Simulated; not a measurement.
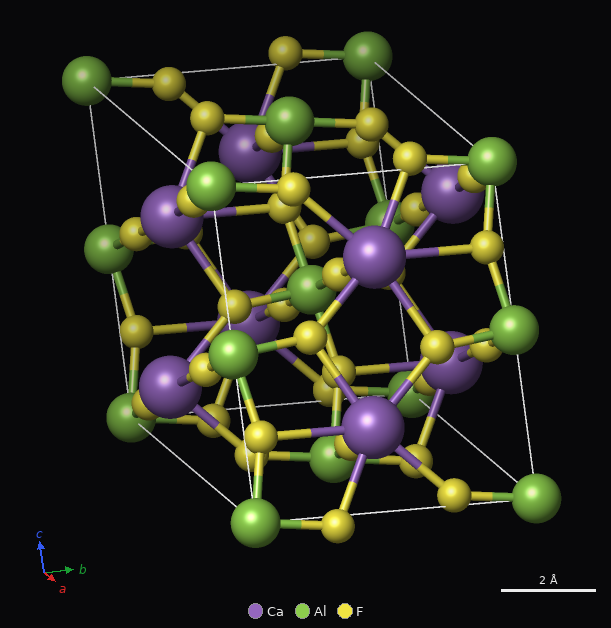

Shown here is a ball-and-stick view of the crystal, taken slightly off an axis. The conventional unit cell is drawn as a box. Cell: a = 8.72 Å, b = 6.32 Å, c = 7.35 Å, α = 90.00°, β = 115.04°, γ = 90.00°.

The model is a structure as deposited in the Crystallography Open Database, scaled to 100.2 % of the listed volume; its atoms and cell weren't optimised. It went into a calculation with the program.

Q: Give a description of the structure.

A: The formula is CaAlF5. The lattice is base-centred monoclinic and the space group C2/c (No. 15). In the cell are 4 Ca, 4 Al, 20 F, which makes 4 formula units. About every Ca there are seven F at about 2.2 to 2.5 Å. The coordination shell of Al holds six F in a distorted octahedral arrangement at about 1.7 to 1.9 Å. F takes three kinds of site: 4e with two Al and one Ca (about 1.9 Å to Al, 2.5 Å to Ca); 8f with two Ca and one Al (about 2.3 to 2.4 Å to Ca, 1.8 Å to Al); 8f with one Ca and one Al in a nearly linear arrangement (about 2.2 Å to Ca, 1.7 Å to Al). With all bonds counted the structure is a three-dimensional framework. Leaving out the bonds to Ca, what remains is AlF5 chains along [001].

Method: DFT, PAW plane waves, PBE; a kinetic-energy cutoff of 420 eV, k-points about 0.25 Å⁻¹ apart, Fermi-Dirac smearing of 0.1 eV, no spin polarisation.

Q: Is the electronic structure metallic or gapped?

A: An insulator at this level, with a gap of 7.40 eV on the k-mesh.

Q: How charged are the atoms, by the Bader scheme?

A: Ca +1.68 e; Al +2.61 e; F -0.88 to -0.85 e.

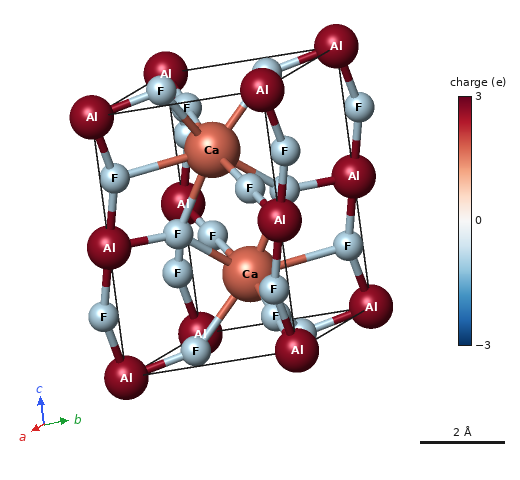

The atoms coloured by those charges. The run's cell of 14 atoms is drawn, so axes and origin can differ from the first picture.

Q: Is this an equilibrium geometry for the method given?

A: No. The largest force is 0.45 eV/Å, on F. The pressure is 4.0 GPa, so the cell would expand.

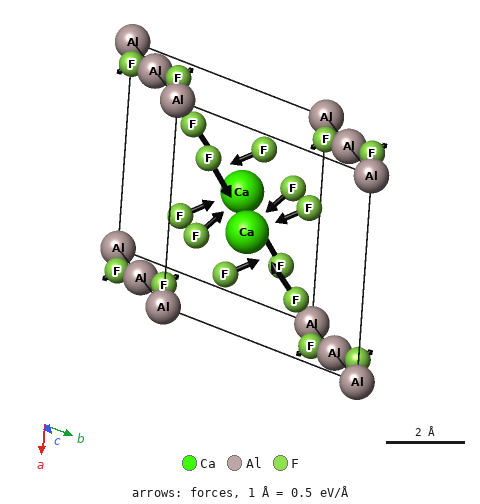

The forces as arrows. The run's cell of 14 atoms is drawn, so axes and origin can differ from the first picture.

Timing: the run behind this (14 atoms in its input) needed 2.4 min of wall time on one thread (processor not recorded). The program was a development build.
